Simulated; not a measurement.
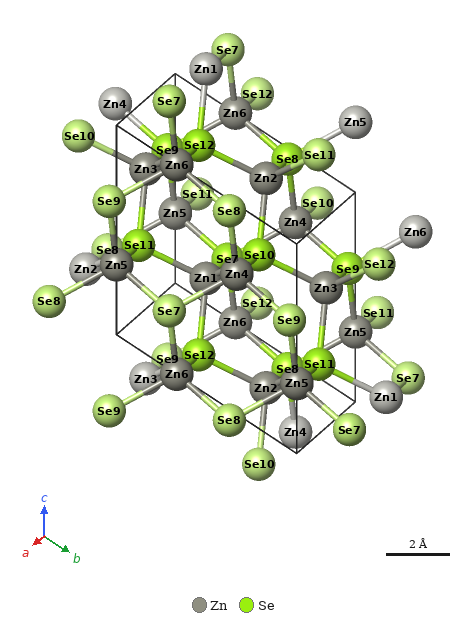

**Figure 1.** The structure (ball-and-stick view of the cell of the calculation, seen slightly off an axis; neighbours outside the cell are drawn fainter; atoms are numbered from 1 in the order of the input). An atom can appear more than once, as a periodic image. Near neighbours in the periodic cell (some may lie outside the picture): Zn has 4 Se at 2.45 to 2.46 Å; Se has 4 Zn at 2.45 to 2.46 Å.

Single-point calculation, with input and output: ZnSe

ZnSe (12 atoms in the cell), computed with DFT r2SCAN, scalar-relativistic, plane waves, PAW, no spin polarisation.

The structure derives from a Materials Project entry. It belongs to a series of runs on one base structure; here: band edges sought over the zone. Figures and captions count atoms from 1; the log counts them from 0 in places.

### Input file
```yaml
crystal:
  lattice:
    - [0.0, 0.0, -6.5699115257]
    - [-6.0004873656, -3.4643829958, 0.0]
    - [0.0, 6.9287659916, 0.0]
  atoms:
    - { symbol: Zn, position: [0.4968711172, 0.3333333333, 0.3333333333] }
    - { symbol: Zn, position: [0.4968711172, 0.6666666667, 0.0] }
    - { symbol: Zn, position: [0.4968711172, 0.0, 0.6666666667] }
    - { symbol: Zn, position: [0.9968711172, 0.6666666667, 0.6666666667] }
    - { symbol: Zn, position: [0.9968711172, 0.0, 0.3333333333] }
    - { symbol: Zn, position: [0.9968711172, 0.3333333333, 0.0] }
    - { symbol: Se, position: [0.1228188828, 0.3333333333, 0.3333333333] }
    - { symbol: Se, position: [0.1228188828, 0.6666666667, 0.0] }
    - { symbol: Se, position: [0.1228188828, 0.0, 0.6666666667] }
    - { symbol: Se, position: [0.6228188828, 0.6666666667, 0.6666666667] }
    - { symbol: Se, position: [0.6228188828, 0.0, 0.3333333333] }
    - { symbol: Se, position: [0.6228188828, 0.3333333333, 0.0] }
basis:
  ecutwfc: 500
kpoints:
  mp_grid: { grid: [6, 6, 6] }
  band_path: { path: [VBM, CBM], npoints: 2 }
hamiltonian:
  xc: r2scan
scf:
  occupations: { method: gaussian, width: 0.02 }
output:
  forces: true
  stress: true
  eigenvalues: true
checkpoint:
  read: start.run
  write: ck
  compress: false
  write_wavefunctions: false
  write_every: 100000
```

Machine: 2 threads of Intel Xeon @ 2.50GHz (Skylake/Cascade Lake), 189 GiB of memory available, shared host.

Command:
```bash
dft run input.yaml --threads 2 --pin off --max-ram 5120MiB --backend cpu --events-out ev --progress --plain --runs-dir out
```

### Log
```
Engine: dft, x86_64-unknown-linux-gnu
Pseudopotentials: kind: paw
Pseudopotential: Zn, paw, valence charge 12, recommended cutoff 500 eV (meta_gga), Zn.paw
Pseudopotential: Se, paw, valence charge 16, recommended cutoff 500 eV (meta_gga), Se.paw
Functional definition: r2SCAN
  parameter k0 = 0.174
  parameter k1 = 0.065
  parameter a1 = 4.9479
  exchange = r2scan_x(k0 = k0, k1 = k1, a1 = a1)
  correlation = r2scan_c
Crystal: 12 atoms, lattice volume = 273.150 Å³
Basis set: ecut = 500 eV, 6911 PW (Γ), exchange–correlation on 192×216×216 points (64 copies of the dense FFT grid, shifted against one another)
Bands: 101, of which v1, the nominal top of the filled ones, is band 84 counted from 1 (83 counted from 0)
Symmetry: 36 space group operations
Space group: P63mc (ITA 186), of the structure as read, at distance tolerance 6.5e-5 Å
k-points: 28 of 216 (time reversal used)
Non-local potential: Zn, projectors of the file, l = 0: 2, l = 1: 2, l = 2: 3, l = 3: 1
Non-local potential: Se, projectors of the file, l = 0: 2, l = 1: 2, l = 2: 3, l = 3: 1
PAW form: soft (Blöchl's): semilocal exchange-correlation on the pseudo side does not see the compensation charge
PAW frozen core: Zn, regenerated for the run's functional (the file was generated under x = pbe(κ = 0.804, μ = 0.2195149727645171), c = pbe(β = 0.06672455060314922))
PAW frozen core: Se, regenerated for the run's functional (the file was generated under x = pbe(κ = 0.804, μ = 0.2195149727645171), c = pbe(β = 0.06672455060314922))
PAW one-centre angular grid: Zn, 590 points (default); XC on 261 of its mesh's 2673 points in the sphere
PAW one-centre angular grid: Se, 590 points (default); XC on 160 Gauss nodes
Initial density: read from a saved state, or passed on in memory by an earlier SCF of this step, an earlier step, the calling program or the single point that the run made first
Initial wavefunctions: pseudopotential atomic-orbital guess
Functional: x = r2scan, c = r2scan; τ floored in thin density (d = 2e-4 eV/Å³)
iter 1 solved again at ethr=2.64e-8 eV; its pass at ethr=3.10e-3 eV (dr2=4.44e-5 eV) is discarded
SCF iter   1: F=—  HF=-52832.944367 eV  |F-HF|=—  |Δ(HF+E_count)|=         —  Δρ=4.33e-7  dr2=5.31e-10  dr2_τ=1.42e-11  ethr=2.64e-8  ⟨swp⟩=3.1  Hψ=19812  notcnv=0
eigensolver tolerance schedule: the retry pair's looser diagonalisation over-reported the residual by 83612.72 of it (diagonalisation noise at 2.48 of the residual, at the tolerance the schedule requests for it); recorded, not acted on — ethr = c·dr2/N_el stays at c = 1.0e-1
preconditioner: auto → Resta (q_TF=auto, 2.516 Å⁻¹)  ε∞=5.1  [insulator: Δε(μ)=1.918 eV  Ē_g=11.587 eV  σ=0.020 eV  W_gap=1.00  n_scr=70 (ndim 8)  ℏωp=23.3 eV  f_vac=0.114  D(μ)=0.00/eV (n_scr^D=0)  ε∞_Penn≈5.1]
SCF iter   2: F=-52832.944367 eV  HF=-52832.944367 eV  |F-HF|=1.09e-10  |Δ(HF+E_count)|=   4.74e-9  Δρ=2.51e-7  dr2=2.34e-10  dr2_τ=3.83e-12  ethr=1.00e-12  ⟨swp⟩=6.5  Hψ=9756  notcnv=0
SCF 1 converged in 2 iterations: F = -52832.944367 eV  dr2 = 2.34e-10
  greatest PAW one-centre occupation: 1.000 electrons in one spin orbital (limit 2), on the Se atom at site 11 (counted from 0), in its partial waves of l = 2
NSCF: frozen V_eff on 28 k-points
NSCF: frozen V_eff on 28 k-points
NSCF: frozen V_eff on 28 k-points
NSCF: frozen V_eff on 4 k-points
NSCF: frozen V_eff on 3 k-points
NSCF: frozen V_eff on 3 k-points
NSCF: frozen V_eff on 3 k-points
NSCF: frozen V_eff on 3 k-points
NSCF: frozen V_eff on 3 k-points
NSCF: frozen V_eff on 3 k-points
SCF converged after 2 iterations
Free energy (F): -52832.944367 eV
Harris-Foulkes:  -52832.944367 eV  (|F-HF|=1.09e-10)
Internal energy: -52832.944367 eV  (E = F + TS)
E sigma→0 (E₀):  -52832.944367 eV
Fermi energy:    7.449399 eV
--- Per-component energies (eV) ---
  E_band       = -2398.386377
  E_kinetic    = 1497.419276
  E_local      = -26434.257773  (includes V_loc(G=0)·N_el)
  E_nonlocal   = 137.951751
  E_hartree    = 12266.429835
  E_xc         = -1333.293148
  E_vxc        = -955.532835  (∫ρ·V_xc dr)
  E_paw        = -22653.204389  (= ΣΔE_a)
  E_vpaw       = -1225.248841  (= ΣTr[D̂ρ^β])
  E_aug_tail   = -0.001466  (compensation charges beyond the density's cutoff)
  E_vtau       = 48.423072  (kinetic-family band-sum trace: ∫τ·v_τ [+ j·A + Jᵃ·Aᵃ] dr)
  E_ewald      = -16302.304121
  E_core_change = -11.684334  (= ΣΔE_core)
  E_smearing   = -0.000000  (= −TS)
  E_closure    = 0.000000  (closes the sum)
  Σ components = -52832.944367   (vs F -52832.944367, Δ=0.00e0)
--- Forces (eV/Å), atoms counted from 1 ---
  atom   1  Zn    -0.00000000    -0.00000000    -0.00097162
  atom   2  Zn    -0.00000000    -0.00000000    -0.00097162
  atom   3  Zn    -0.00000000    -0.00000000    -0.00097162
  atom   4  Zn     0.00000000     0.00000000    -0.00097162
  atom   5  Zn    -0.00000000     0.00000000    -0.00097162
  atom   6  Zn    -0.00000000     0.00000000    -0.00097162
  atom   7  Se    -0.00000000    -0.00000000     0.00096530
  atom   8  Se     0.00000000    -0.00000000     0.00096530
  atom   9  Se     0.00000000    -0.00000000     0.00096530
  atom  10  Se    -0.00000000     0.00000000     0.00096530
  atom  11  Se    -0.00000000     0.00000000     0.00096530
  atom  12  Se    -0.00000000     0.00000000     0.00096530
  max |Σ_I F_I| component: 3.79e-5 eV/Å
--- Stress (GPa, compression-positive) ---
       -0.035277       0.000000       0.000000
        0.000000      -0.035277      -0.000000
        0.000000       0.000000       0.012544
  P = ⅓ Tr σ = -0.0193 GPa (-0.193 kbar)
--- Band table (eV; the first three rows and the last of 28) ---
  k-point 0: bands = ["-41.1047", "-41.1046", "-41.1045", "-41.1045", "-41.1045", "-41.1045", "-41.1026", "-41.1026", "-41.1026", "-41.1026", "-41.1025", "-41.1025", "-41.1025", "-41.1025", "-41.1025", "-41.1025", "-41.1024", "-41.1024", "-41.0970", "-41.0970", "-41.0969", "-41.0969", "-41.0969", "-41.0969", "-41.0969", "-41.0969", "-41.0969", "-41.0969", "-41.0968", "-41.0968", "-7.2513", "-6.4343", "-6.2236", "-6.2236", "-6.2236", "-6.2236", "-0.2215", "-0.2105", "-0.2105", "-0.1796", "-0.1796", "-0.1401", "-0.1401", "-0.0388", "-0.0388", "-0.0388", "-0.0388", "0.0467", "0.0467", "0.1253", "0.1253", "0.1253", "0.1253", "0.1496", "0.1496", "0.1523", "0.1523", "0.1754", "0.1754", "0.2001", "0.2001", "0.3318", "0.3767", "0.3767", "0.3767", "0.3767", "1.1491", "2.0286", "2.0286", "2.0286", "2.0286", "2.6798", "2.6798", "4.1271", "4.1271", "4.1271", "4.1271", "4.3466", "4.3466", "5.5760", "5.5760", "6.3996", "6.4903", "6.4903", "8.4084", "9.3431", "10.6889", "10.6889", "12.4604", "12.4604", "12.4604", "12.4604", "12.6888", "12.6888", "12.9790", "14.1695", "14.1695", "14.5189", "14.5189", "14.7450", "14.7450"]
  k-point 1: bands = ["-41.1047", "-41.1046", "-41.1045", "-41.1045", "-41.1045", "-41.1045", "-41.1026", "-41.1026", "-41.1026", "-41.1026", "-41.1026", "-41.1025", "-41.1025", "-41.1025", "-41.1025", "-41.1025", "-41.1024", "-41.1024", "-41.0970", "-41.0970", "-41.0969", "-41.0969", "-41.0969", "-41.0969", "-41.0969", "-41.0969", "-41.0969", "-41.0968", "-41.0968", "-41.0967", "-7.1953", "-6.4026", "-6.3560", "-6.3229", "-6.1661", "-6.1557", "-0.2151", "-0.2059", "-0.2010", "-0.1755", "-0.1751", "-0.1333", "-0.1260", "-0.0833", "-0.0779", "-0.0158", "-0.0067", "0.0366", "0.0424", "0.0805", "0.0921", "0.1250", "0.1315", "0.1443", "0.1467", "0.1487", "0.1534", "0.1636", "0.1779", "0.1830", "0.2020", "0.2781", "0.3260", "0.3453", "0.4007", "0.4575", "1.2300", "1.7506", "1.7888", "2.2089", "2.2939", "2.9741", "3.0090", "3.6509", "3.7845", "4.4943", "4.5611", "4.6137", "4.6246", "5.0570", "5.3948", "5.8401", "6.3185", "6.3966", "9.0247", "9.8579", "10.8917", "10.8999", "11.9647", "11.9769", "11.9984", "12.3698", "12.4122", "12.8648", "13.1626", "13.6517", "13.9134", "13.9573", "13.9889", "14.1863", "14.4740"]
  k-point 2: bands = ["-41.1046", "-41.1046", "-41.1045", "-41.1045", "-41.1045", "-41.1045", "-41.1026", "-41.1026", "-41.1026", "-41.1026", "-41.1026", "-41.1026", "-41.1025", "-41.1025", "-41.1025", "-41.1024", "-41.1024", "-41.1023", "-41.0970", "-41.0970", "-41.0970", "-41.0969", "-41.0969", "-41.0969", "-41.0969", "-41.0968", "-41.0968", "-41.0968", "-41.0968", "-41.0967", "-7.0378", "-6.5642", "-6.4063", "-6.3200", "-6.1551", "-6.1533", "-0.2011", "-0.1822", "-0.1806", "-0.1700", "-0.1681", "-0.1198", "-0.1179", "-0.1108", "-0.0859", "-0.0448", "-0.0301", "0.0080", "0.0250", "0.0285", "0.0306", "0.0954", "0.1187", "0.1321", "0.1356", "0.1455", "0.1501", "0.1593", "0.1823", "0.2068", "0.2068", "0.2311", "0.3102", "0.3652", "0.3721", "0.4673", "1.4439", "1.5550", "1.7364", "2.2271", "2.7909", "3.2199", "3.2802", "3.6856", "3.9491", "4.1214", "4.5759", "4.7026", "5.0431", "5.1186", "5.1680", "5.2259", "6.0704", "6.0884", "9.9464", "10.6164", "10.7265", "11.0481", "11.3952", "11.4051", "11.4644", "11.9965", "11.9981", "12.6787", "12.9609", "13.4001", "13.5028", "13.8200", "13.8626", "13.9559", "14.5327"]
  k-point 27: bands = ["-41.1045", "-41.1045", "-41.1045", "-41.1045", "-41.1045", "-41.1045", "-41.1026", "-41.1026", "-41.1026", "-41.1026", "-41.1026", "-41.1026", "-41.1024", "-41.1024", "-41.1024", "-41.1024", "-41.1024", "-41.1024", "-41.0970", "-41.0970", "-41.0970", "-41.0970", "-41.0970", "-41.0970", "-41.0968", "-41.0968", "-41.0968", "-41.0968", "-41.0968", "-41.0968", "-6.4510", "-6.4510", "-6.4510", "-6.4510", "-6.4510", "-6.4510", "-0.1695", "-0.1695", "-0.1695", "-0.1695", "-0.1695", "-0.1695", "-0.0811", "-0.0811", "-0.0811", "-0.0811", "-0.0811", "-0.0811", "-0.0218", "-0.0218", "-0.0218", "-0.0218", "-0.0218", "-0.0218", "0.1901", "0.1901", "0.1901", "0.1901", "0.1901", "0.1901", "0.2192", "0.2192", "0.2192", "0.2192", "0.2192", "0.2192", "2.2412", "2.2412", "2.2412", "2.2412", "2.2412", "2.2412", "4.7006", "4.7006", "4.7006", "4.7006", "4.7006", "4.7006", "5.1086", "5.1086", "5.1086", "5.1086", "5.1086", "5.1086", "10.2113", "10.2113", "10.2113", "10.2113", "10.2113", "10.2113", "12.0365", "12.0365", "12.0365", "12.0365", "12.0365", "12.0365", "15.0837", "15.0837", "15.0837", "15.0837", "15.0837"]
```

### Key numbers

| quantity | value |
| --- | --- |
| outcome | converged |
| space group (tolerance 0.01 Å) | P6₃mc (186) |
| electrons treated | 168 |
| free energy | −52832.9444 eV |
| Fermi energy | 7.449 eV |
| gap on the k-point mesh | 1.92 eV |
| gap on the band path | 1.92 eV |
| pressure | −0.02 GPa |
| largest force (length of the vector) | 0.001 eV/Å |
| wall time | 3.9 min (CPU time 7.7 min) |
| peak memory | 1.5 GiB |
